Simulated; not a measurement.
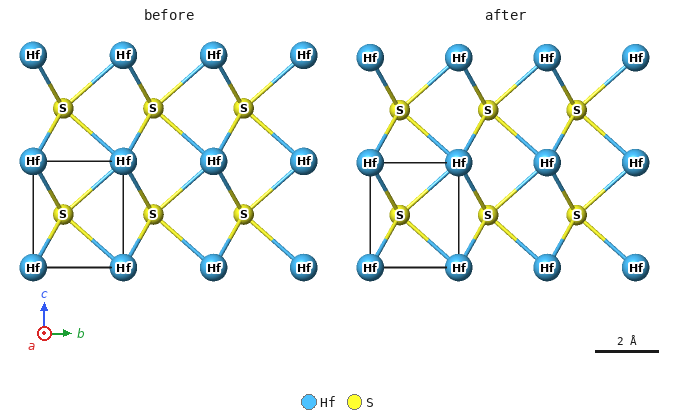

The structure of solid HfS (set up in P-6m2) before (left) and after (right) a relaxation, at one scale.

A ball-and-stick model of the cell of the calculation, repeated 1 × 3 × 2 with one cell outlined, seen along the a axis.

Case: relaxed at 15 GPa.

Theory: DFT PBEsol, scalar-relativistic, plane waves, PAW.

Input file:
```yaml
crystal:
  lattice:
    - [3.3213952503, 0.0, 0.0]
    - [-1.6606976252, 2.8764126628, 0.0]
    - [0.0, 0.0, 3.3847541387]
  atoms:
    - { symbol: Hf, position: [0.0, 0.0, 0.0] }
    - { symbol: S, position: [0.6666666667, 0.3333333333, 0.5] }
basis:
  ecutwfc: 420
kpoints:
  mp_grid: { grid: [12, 12, 12] }
hamiltonian:
  xc: pbesol
scf:
  occupations: { method: fermi_dirac, width: 0.15 }
output:
  forces: true
  stress: true
  eigenvalues: true
relax:
  adjacent_minimum: "off"
  f_tol: 0.001
  max_steps: 60
  cell: { stress_tol: 0.02, p_target: 15.0 }
```

Command:
```bash
dft run input.yaml --threads 1 --pin off --max-ram 3072MiB --backend cpu --events-out ev --progress --plain --runs-dir out
```

Describe what moved and what it gained.

No atom moves by more than 0.005 Å relative to the cell. The volume changes by −4.8 %, with a = b 3.321 → 3.258 Å (−1.9 %), c 3.385 → 3.348 Å (−1.1 %). Near-neighbour distances that change, for instance: Hf1–Hf1 3.321 → 3.258 Å, Hf1–S2 2.558 → 2.518 Å, Hf1–Hf1 (another image) 3.385 → 3.348 Å. The space group stays P-6m2 (No. 187). Over 3 accepted moves (5 points after the start) the energy rises by 95.1 meV per cell of the calculation. With the target pressure of 15 GPa, the enthalpy E + pV changes by −50.4 meV per cell of the calculation. All forces vanish by symmetry, so only the cell relaxes. The pressure goes from 5.01 to 15.00 GPa. The line search rejected the trial step at point 1 of the run, counted from 0. The SCF was repeated once at an unchanged geometry on a basis and grid sized afresh for the cell, which shifted the energy by 0.4 meV per cell of the calculation at most.

Cost: the PBEsol cell relaxation behind this (2 atoms in its input) took 57 s (wall time) on one thread of Arm Neoverse V1, with a peak memory of 0.4 GiB. The host was shared, so the time is rough. The program was a development build.
